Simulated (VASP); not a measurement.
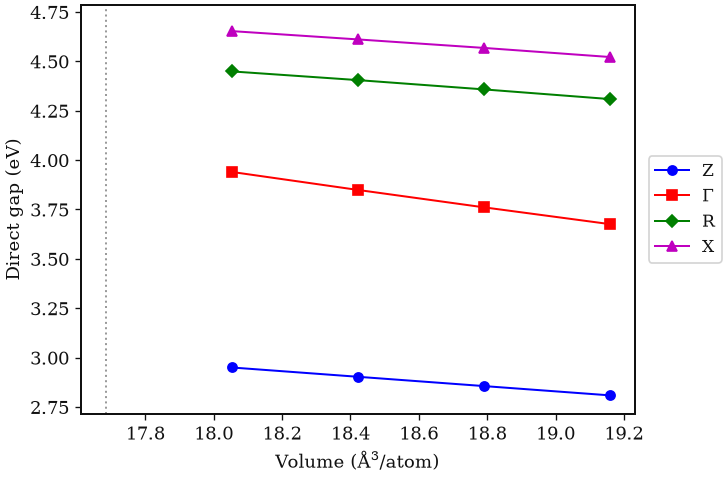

Direct gap at each named k point. One run is left out (dotted line).

System: BiOCl, space group P4/nmm, 6 atoms in the cell. The cell is scaled at fixed shape and fractional positions. At 18.42 Å³/atom, a = 3.881 Å, c = 7.338 Å (tetragonal axes). Method: PBEsol, VASP PAW PBE potentials, release 64 (Bi_d, Cl, O), no spin polarisation, no spin-orbit coupling, 6×6×4 k mesh, 520 eV cutoff, Gaussian smearing of 0.02 eV (VASP 6.6.1).

| volume | Z (eV) | Γ (eV) | R (eV) | X (eV) |
| --- | --- | --- | --- | --- |
| 18.05 Å³/atom | 2.95 | 3.94 | 4.45 | 4.65 |
| 18.42 Å³/atom | 2.90 | 3.85 | 4.41 | 4.61 |
| 18.79 Å³/atom | 2.86 | 3.76 | 4.36 | 4.57 |
| 19.16 Å³/atom | 2.81 | 3.68 | 4.31 | 4.52 |

### Fill in the row for 17.68 Å³/atom.

Fits through the other points against the logarithm of the volume give 3.00 eV at Z, 4.03 eV at Γ, 4.50 eV at R and 4.70 eV at X (straight lines). The run itself gives 3.00, 4.03, 4.49 and 4.69 eV, within 0.01 eV of the estimates.

The smallest gap over all k points computed is 2.58, 2.58, 2.57, 2.57 and 2.55 eV in turn; it lies up to 0.42 eV under the lowest value plotted. The PAW data sets were made with another functional. Spin-orbit coupling is left out, which matters for Bi.

Timing: 5 timed runs behind this (PBEsol equation of state; inputs of 6 atoms) took 37 to 45 s of wall time each (median 44 s), on 2 MPI ranks of Intel Xeon Platinum 8488C (Sapphire Rapids). Launch command: `mpirun -np 2 vasp_std > vasp.out`. The hosts were shared with other jobs.
